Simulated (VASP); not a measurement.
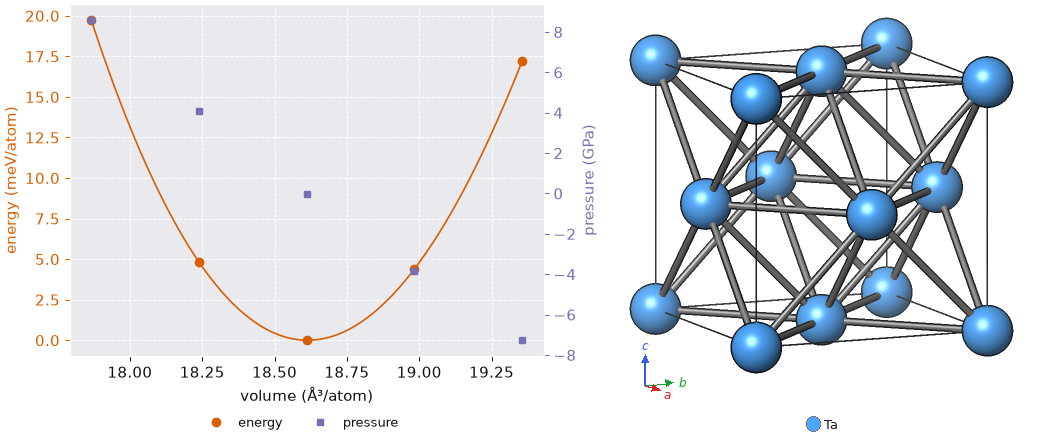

Calculation (VASP 6.6.1): plane-wave DFT, no spin polarisation; energies at scaled volumes of the given cell, shape and fractions fixed, counted from the fit's minimum, third-order Birch-Murnaghan fit. Level: r2SCAN.

k mesh 10×10×10; occupations Fermi–Dirac; smearing width 0.05 eV; potentials VASP PAW PBE potentials, recommended; wave cutoff 520 eV.

The given structure:
```
CELL_PARAMETERS angstrom
0.00000 2.10336 2.10336
2.10336 0.00000 2.10336
2.10336 2.10336 0.00000
ATOMIC_POSITIONS crystal
Ta 0.00000 0.00000 0.00000
```

Caption: Energy and pressure against volume for Ta, space group Fm-3m (No. 225). The conventional cell is drawn beside the plot.

A third-order Birch–Murnaghan fit gives V0 = 18.61 Å³/atom, B0 = 198 GPa and B′ = 3.6. The energy is 19.75 meV/atom at volume 17.87 Å³/atom and 17.20 meV/atom at 19.36 Å³/atom; the lowest computed point is at volume 18.61 Å³/atom (0.00 meV/atom), and no other minimum shows among the points. The pressure falls from 8.60 GPa at volume 17.87 Å³/atom to −7.27 GPa at 19.36 Å³/atom, and changes sign near 18.61 Å³/atom.

Time and hardware: 6 timed runs behind this (r2SCAN equation of state) took 32 s to 2.9 min of wall time each (median 32 s), on one MPI rank of Intel Xeon Platinum 8259CL (Skylake/Cascade Lake). Launch command: `mpirun -np 1 vasp_std > vasp.out`. The hosts were shared with other jobs, which can slow a run.
